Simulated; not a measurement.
System: SnSe, space group Fm-3m (No. 225).

Starting cell:
```yaml
crystal:
  lattice:
    - [0.00000, 3.01000, 3.01000]
    - [3.01000, 0.00000, 3.01000]
    - [3.01000, 3.01000, 0.00000]
  atoms:
    - { symbol: Sn, position: [0.00000, 0.00000, 0.00000] }
    - { symbol: Se, position: [0.50000, 0.50000, 0.50000] }
```

Method: one atom of a crystal moved over a plane, all else fixed, by plane-wave density functional theory with PAW datasets, free energies less that of the undisturbed cell. Level: LDA, no spin polarisation.

| setting | value |
| --- | --- |
| wave cutoff | 420 eV |
| k mesh | 8×8×8 |
| occupations | Gaussian |
| smearing width | 0.05 eV |
| k shift | (0, 0, 0) (mesh steps) |
| start | as given |
| moved atom | 1 |
| direction 1 | (0.7071, 0.7071, 0) (Cartesian unit vector) |
| direction 2 | (0, 0, 1) (Cartesian unit vector) |

Describe the result: the map of the energy change over displacement d2 and displacement d1. The grid: displacement d2 −0.2, −0.1, 0, 0.1, 0.2 Å; displacement d1 −0.2, −0.1, 0, 0.1, 0.2 Å.

At the origin the energy falls along both axes, so the given structure sits on a maximum in this plane and is unstable. The energy change is least, −0.0016 eV/cell, at displacement d2 of −0.1 Å and displacement d1 of −0.1 Å (and at symmetry-related or equal points), and largest, 0.0065 eV/cell, at displacement d2 of −0.2 Å and displacement d1 of −0.2 Å (and at equivalent points).

Energy change (eV/cell); rows displacement d1 (Å), columns displacement d2 (Å):
```json
{"": "-0.2", "-0.2": "0.0065", "-0.1": "0.0002", "0": "-0.0006", "0.1": "0.0002", "0.2": "0.0065"}
{"": "-0.1", "-0.2": "0.0010", "-0.1": "-0.0016", "0": "-0.0011", "0.1": "-0.0016", "0.2": "0.0010"}
{"": "0", "-0.2": "0.0001", "-0.1": "-0.0011", "0": "0.0000", "0.1": "-0.0011", "0.2": "0.0001"}
{"": "0.1", "-0.2": "0.0010", "-0.1": "-0.0016", "0": "-0.0011", "0.1": "-0.0016", "0.2": "0.0010"}
{"": "0.2", "-0.2": "0.0065", "-0.1": "0.0002", "0": "-0.0006", "0.1": "0.0002", "0.2": "0.0065"}
```

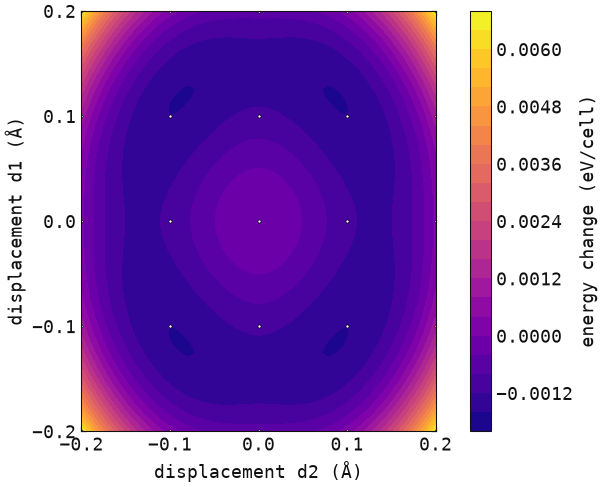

Limits of the calculation: reference crystal is not relaxed.

Time and hardware: 9 of the runs behind this (LDA single point; inputs of 2 atoms) took 1.6 to 12 s of wall time each (median 9.4 s), on one thread of Intel Xeon Platinum 8375C (Ice Lake). Launch command: `dft run input.yaml --threads 1 --pin off --max-ram 2560MiB --backend cpu --events-out ev --progress --plain --runs-dir out`. The hosts were shared, and the program was a development build.
